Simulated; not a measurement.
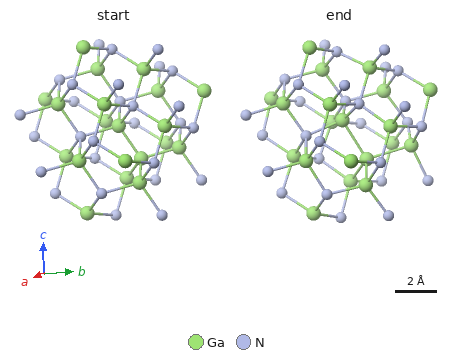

The structure of a defect cell of composition Ga25N23 before (left) and after (right) a relaxation, at one scale.

Style: ball-and-stick. Shown: the atoms within 5.0 Å of the atom that moves most (axes of the cell of the calculation (origin shifted)), slightly off an axis.

Case: Ga on a N site (b), charge +0, atoms relaxed at the host's cell.

All numbers below come from DFT PBE, scalar-relativistic, plane waves, PAW. Set-up: plane-wave cutoff 420 eV; k-point mesh 3 × 3 × 3; occupations gaussian; smearing width 0.01 eV; no spin polarisation; atoms relaxed in a fixed cell; force threshold 0.025 eV/Å; at most 45 steps.

### Describe what moved and what it gained.

The largest moves, 0.32 Å, are those of Ga atoms. Largest moves by element: Ga 0.32 Å, N 0.15 Å. The cell stays as it was. Some distances before and after: Ga–Ga 1.967 → 2.300 Å, Ga–Ga 1.975 → 2.224 Å, Ga–N 1.975 → 1.928 Å, Ga–N 1.967 → 1.941 Å. Bond angles that change, for instance: Ga–Ga–N 109.8° → 99.5°, Ga–Ga–N 109.8° → 100.1°, N–Ga–N 109.2° → 118.6°. The energy falls by 4.310 eV per cell of the calculation in 5 accepted moves (6 points after the start). Largest force component: 7.2 eV/Å at the start, 0.019 eV/Å at the end. The line search rejected the trial step at point 5 of the run, counted from 0. The run took 7 min on 4 threads of Arm Neoverse V1, on a shared host, peak memory 3.3 GiB.

Limits of the set-up: the periodic images lie only 8.3 Å apart, so the values are limited by the cell's size.
